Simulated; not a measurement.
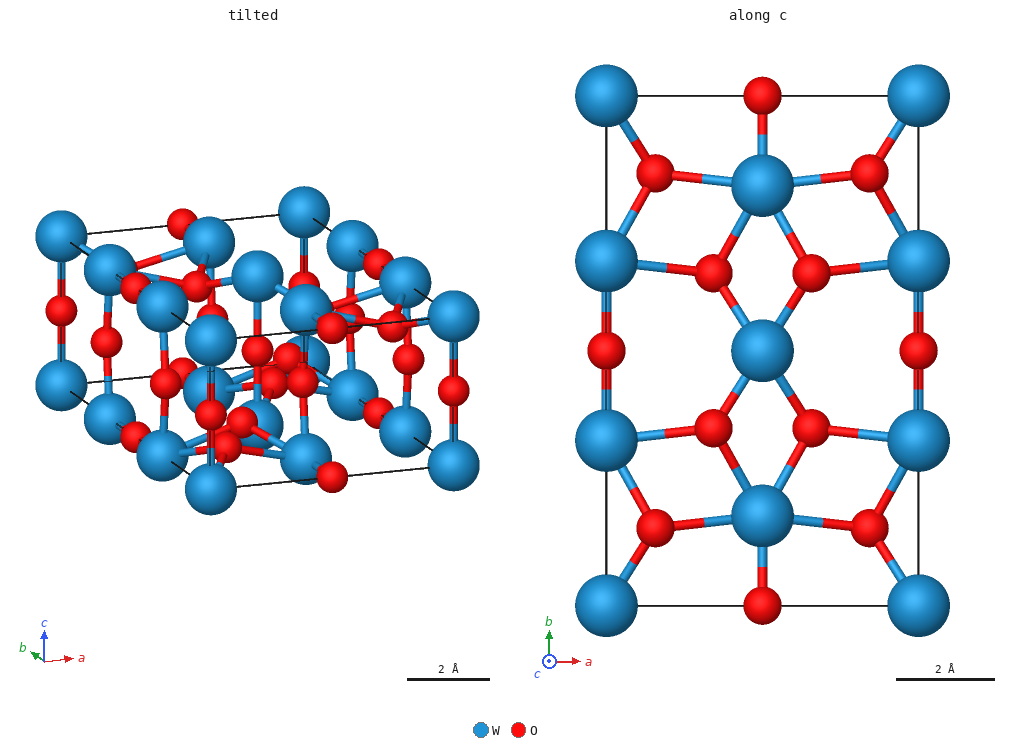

A ball-and-stick rendering, viewed slightly off an axis and along the c axis. One conventional unit cell is framed, with atoms on its boundary repeated.

**Find the formula by counting the atoms in the cell.**

W3O8. The cell holds 6 W, 16 O, counting shared atoms by their share.

**Identify the Bravais lattice.**

Base-centred orthorhombic.

**What extended units do the bonds make?**

The bonds build a three-dimensional framework.

Starting structure: a structure as deposited in the Crystallography Open Database. Earlier steps of the study, as a rule a relaxation of our own, may have changed the cell and positions, so they can lie some per cent off the listed ones. It was run through an electronic-structure code as a DFT input.

At this level of theory the run's own cell isn't at rest (force components up to 4.7 eV/Å), so its distances can differ from those at equilibrium, the more so the softer the solid.

Run time: the PBEsol single point behind this (11 atoms in its input) took 5.7 s on 4 threads of Arm Neoverse V2, with a peak memory of 0.49 GiB. The host was shared with other jobs. The program was a development build.
